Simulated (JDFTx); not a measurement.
**A series of single points on SnSb**

System: SnSb (2 atoms in the cell).
Method: Kohn-Sham DFT of a periodic cell, PBE, PseudoDojo-SR-PBE-0.5-standard, no spin polarisation (JDFTx 1.7.0 (patched build)).

The 7 runs differ only in the geometry, by an even scaling of the cell at fixed fractional positions. The structure derives from an entry of the Crystallography Open Database.

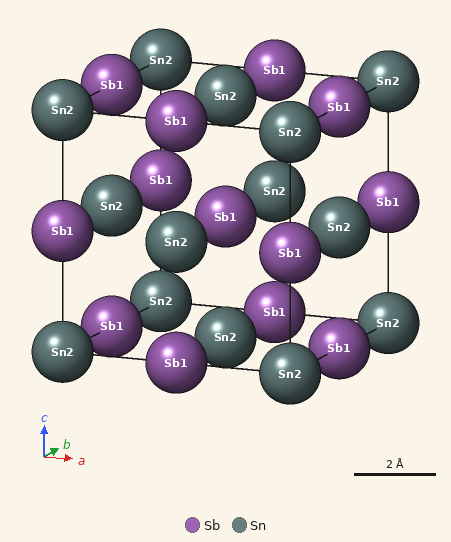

Figure 1. The structure of run 4 (spheres-only view of the cell 4 times as large as that of the calculation, set on its symmetry axes, seen slightly off an axis; atoms are numbered from 1 in the order of the input).

### Input of run 4
```
lattice \
    0.0000000000     5.7920105720     5.7920105720 \
    5.7920105720     0.0000000000     5.7920105720 \
    5.7920105720     5.7920105720     0.0000000000
coords-type Lattice
ion Sb     0.5000000000     0.5000000000     0.5000000000 1
ion Sn     0.0000000000     0.0000000000     0.0000000000 1

ion-species pseudo/Sb.upf
ion-species pseudo/Sn.upf
elec-cutoff 40
elec-ex-corr gga-PBE
kpoint-folding 8 8 8
elec-smearing Fermi 0.0018374661
elec-n-bands 21
electronic-SCF nIterations 100 energyDiffThreshold 1e-08
electronic-minimize nIterations 30 energyDiffThreshold 1e-7
forces-output-coords Cartesian

dump-name run.$VAR
dump End Ecomponents EigStats BandEigs Kpoints Forces Stress
```

Command:
```bash
jdftx -c 1 -i SnSb.in -o SnSb.out
```

Run 6 differs from it as follows:
```diff
-    0.0000000000     5.7920105720     5.7920105720 \
-    5.7920105720     0.0000000000     5.7920105720 \
-    5.7920105720     5.7920105720     0.0000000000
+    0.0000000000     5.8682299780     5.8682299780 \
+    5.8682299780     0.0000000000     5.8682299780 \
+    5.8682299780     5.8682299780     0.0000000000
```

### Results, with one run withheld

```csv
run,volume per atom (Å³),"free energy per atom, from the lowest run given (meV)",pressure (GPa)
1,27.066,42.74,5.77
2,27.642,24.66,4.20
3,28.217,11.91,2.81
4,28.793,3.86,1.58
5,29.369,0.00,0.48
6,29.945,?,?
7,30.521,2.98,−1.36
```

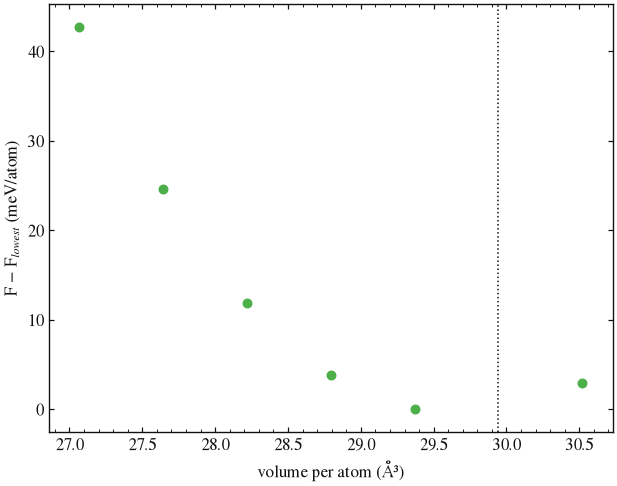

Figure 2. Free energy per atom of the runs given; the dotted line marks run 6.

What should run 6 give?

A cubic polynomial in V^(−2/3) (the Birch–Murnaghan form), fitted to the 6 runs given, misses them by under 0.01 meV per atom. With x = V^(−2/3) − 0.10702 Å⁻², it reads F = 6.5476 + 5271.4 x + 9.9767e+05 x² + 5.4327e+06 x³ (meV per atom). At run 6 it gives −0.16 meV per atom, and the run itself gives −0.16. The slope of the fit gives a pressure −dF/dV of −0.43 GPa there, and the run prints −0.48 GPa. The two needn't agree exactly: the fit is approximate, and the printed stress is taken on a finite basis. The fit has its minimum at 29.680 Å³ per atom, where V d²F/dV² gives 49.8 GPa: the bulk modulus at this level, since symmetry fixes the shape and the positions.

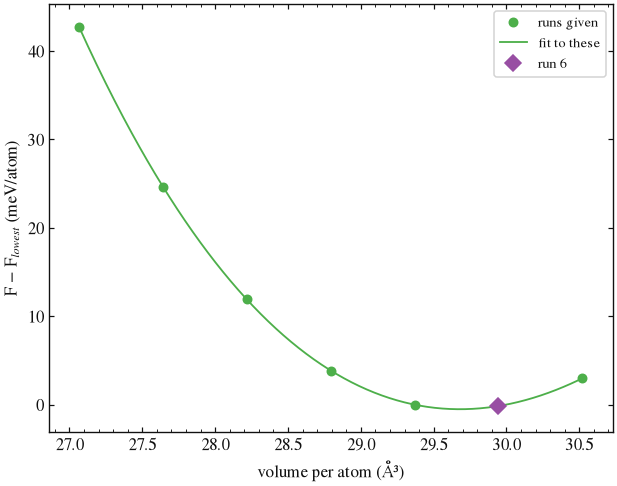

Figure 3. The fit and the withheld run.

### Some lines of the output (run 6)
```
[...]
unit cell volume = 404.158
     Etot =     -148.0703903484932198
        F =     -148.0706113932862991
	HOMO-LUMO gap: +0.003524
	Optical gap  : +0.023912 at state 1 ( [ +0.000000 +0.000000 +0.125000 ] spin 0 )
```

Cost: 7 timed runs behind this (PBE equation of state; inputs of 2 atoms) needed 2.6 to 2.7 min of wall time each (median 2.6 min), on one thread of Arm Neoverse V2. The hosts were shared with other jobs, which can slow a run.
